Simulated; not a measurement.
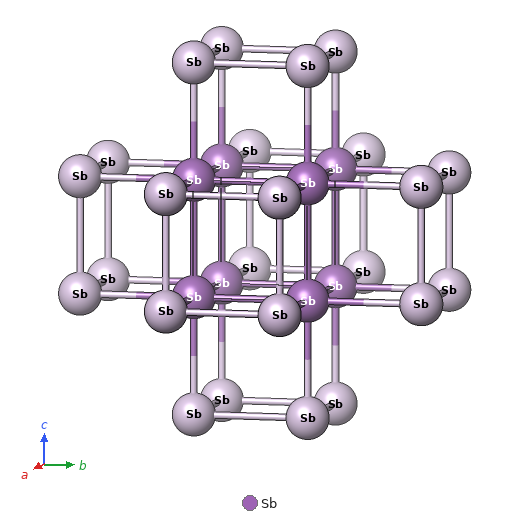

The structure above is drawn in ball-and-stick style and viewed slightly off an axis. Atoms at the boundary of the unit cell (the box) are drawn once for each face, edge or corner they touch. Bonded atoms from the next cells complete the picture, in fainter colours. Cell: a = 3.088 Å, b = 3.088 Å, c = 3.118 Å, α = 90.00°, β = 90.00°, γ = 90.00°.

Summary of the structure:

- The element is antimony.
- Strictly the space group is P4/mmm (No. 123, within 0.01 Å). It is a distorted form of a primitive cubic structure, space group Pm-3m (No. 221) within 0.25 Å: simple cubic (α-Po type).
- The cell holds one atom.
- About every Sb there are six Sb in an octahedral arrangement at about 3.1 Å.
- The bonds build a three-dimensional framework.

The initial geometry was a structure as deposited in the Crystallography Open Database. The cell was then strained or its atoms displaced on purpose. An electronic-structure calculation with the program was run on it.

Cost: the r2SCAN single point behind this needed 23 s on one thread of Arm Neoverse V1, with a peak memory of 0.44 GiB. Launch command: `dft run input.yaml --threads 1 --pin off --max-ram 2560MiB --backend cpu --events-out ev --progress --plain --runs-dir out`. The host was shared with other jobs. The program was a development build.
